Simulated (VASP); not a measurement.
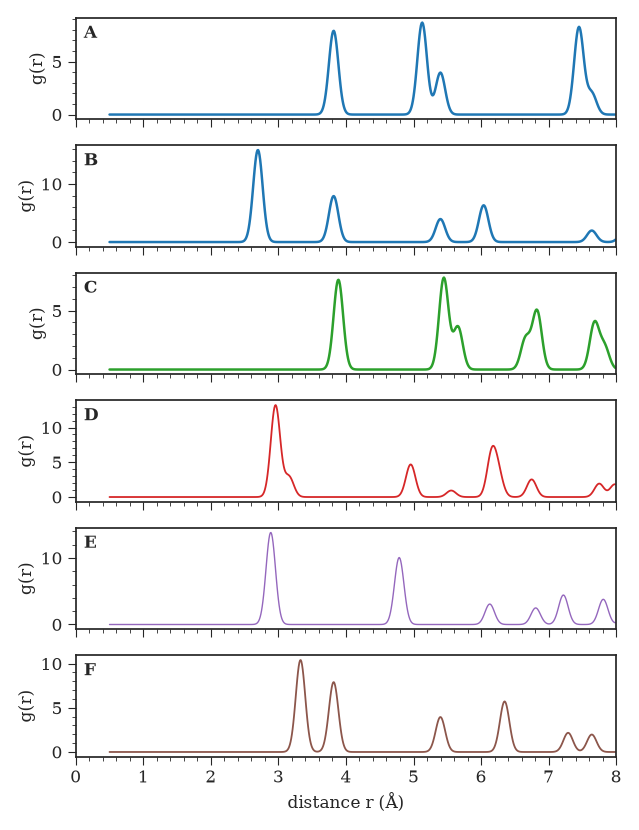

Calculated partial radial distribution functions of ZrGeSb, each distance broadened by a Gaussian of σ = 0.07 Å. Structure used: a cell listed in the Materials Project, as set up for an electronic-structure calculation.

```
Sb Zr Ge
1.0
     3.82163    0.00000    0.00000
     0.00000    3.82163    0.00000
     0.00000    0.00000    8.71515
Sb Zr Ge
2 2 2
Direct
  0.00000 0.50000 0.38833
  0.50000 0.00000 0.61167
  0.00000 0.50000 0.75059
  0.50000 0.00000 0.24941
  0.00000 0.00000 0.00000
  0.50000 0.50000 0.00000
```

> Assign each lettered curve to its atom pair.

panel A is Zr–Zr (first distance 3.82 Å); panel B is Ge–Ge (first distance 2.70 Å); panel C is Sb–Ge (first distance 3.89 Å); panel D is Sb–Zr (first distance 2.96 Å); panel E is Zr–Ge (first distance 2.89 Å); panel F is Sb–Sb (first distance 3.33 Å).

> Tabulate the first and second shells, merging distances less than 0.12 Å apart and averaging over sites.

```tsv
pair	first shell (Å)	neighbours in it	second shell (Å)	neighbours in the second
Zr–Zr	3.82	4 Zr per Zr	5.12–5.14	8
Ge–Ge	2.70	4 Ge per Ge	3.82	4
Sb–Ge	3.89	4 Ge per Sb	5.45	8
Sb–Zr	2.96	4 Zr per Sb	3.16	1
Zr–Ge	2.89	4 Ge per Zr	4.79	8
Sb–Sb	3.33	4 Sb per Sb	3.82	4
```

Cost: the PBE single point behind this (6 atoms in its input) took 2.9 min on one MPI rank of AMD EPYC 7R13 (Zen 3). Launch command: `mpirun -np 1 vasp_std > vasp.out`. The host was shared with other jobs.
